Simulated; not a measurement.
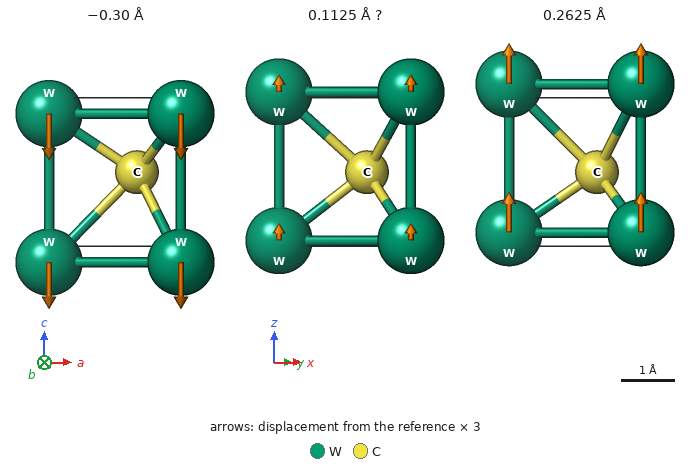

Energy scan for a crystal of WC (P-6m2), in which the whole W sublattice is shifted rigidly, along Cartesian [0 0 1], all else fixed. Style: ball-and-stick. Shown: the cell of the calculation, along the b axis. Orange arrows: displacements from the reference.

Theory: DFT r2SCAN, scalar-relativistic, plane waves, PAW. Set-up: plane-wave cutoff 500 eV; k-point mesh 18 × 18 × 16; occupations gaussian; smearing width 0.15 eV; no spin polarisation. Energies (free energies at the smearing named) are counted from the cell as listed in its source, which wasn't relaxed.

```tsv
displacement (Å)	ΔE (meV/cell)
−0.3000	697
−0.1500	162
0.0000	0
0.0375	10
0.0750	40
0.1125	?
0.1875	257
0.2250	377
0.2625	524
```

Fill in the missing row.

A straight line between the two neighbours gives 112 meV/cell. A cubic through the four nearest rows (0.0375, 0.0750, 0.1875, 0.2250) gives, with Lagrange weights, (−0.3000)(10) + (1.0000)(40) + (0.5000)(257) + (−0.2000)(377) = 90 meV/cell. The calculation gives 90 meV/cell, so the cubic is right to the digits shown and the straight line 22 meV/cell too high, as the curve bends upwards here.

The whole profile:

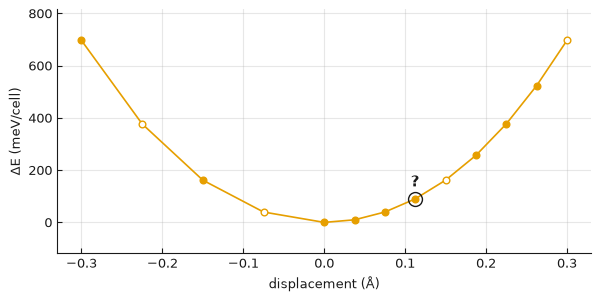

Cost: 9 of the runs behind this (r2SCAN single point; inputs of 2 atoms) took 11 to 22 s of wall time each (median 11 s), on one thread of Intel Xeon 6975P-C (Granite Rapids) or Intel Xeon Platinum 8259CL (Skylake/Cascade Lake). The hosts were shared with other jobs. The program was a development build.
